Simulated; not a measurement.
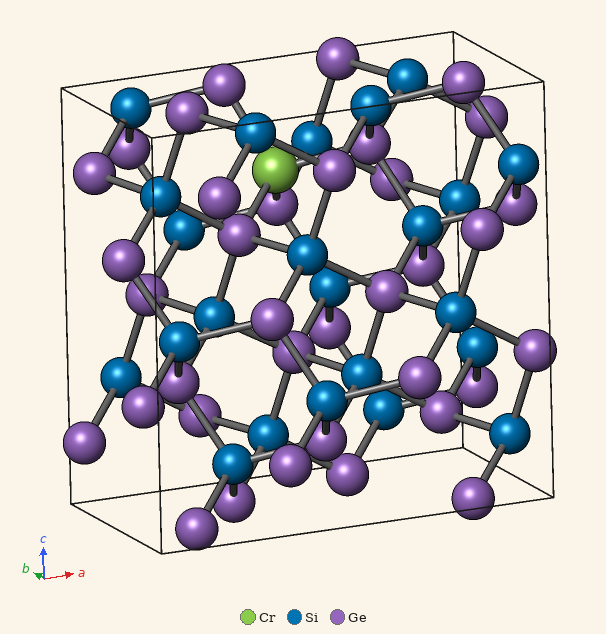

Shown here is a ball-and-stick view of the crystal, taken slightly off an axis. Atoms at the boundary of the simulation cell (the box) are drawn once for each face, edge or corner they touch.

It has the composition CrSi$_{23}$Ge$_{24}$. Space group R3 (No. 146), lattice rhombohedral (trigonal R). Atoms per cell: 48 (1 Cr, 23 Si, 24 Ge). Cr is coordinated by four Ge in a distorted tetrahedral arrangement. The Si atoms are each bonded to four Ge in a tetrahedral arrangement. The numbers of neighbours within bonding distance are Ge 4. The bonds build a three-dimensional framework.

Its origin is a structure listed in the Materials Project, repeated into a supercell with a point defect put in. The atoms were relaxed in a fixed cell with DFT PBE, scalar-relativistic, plane waves, PAW.
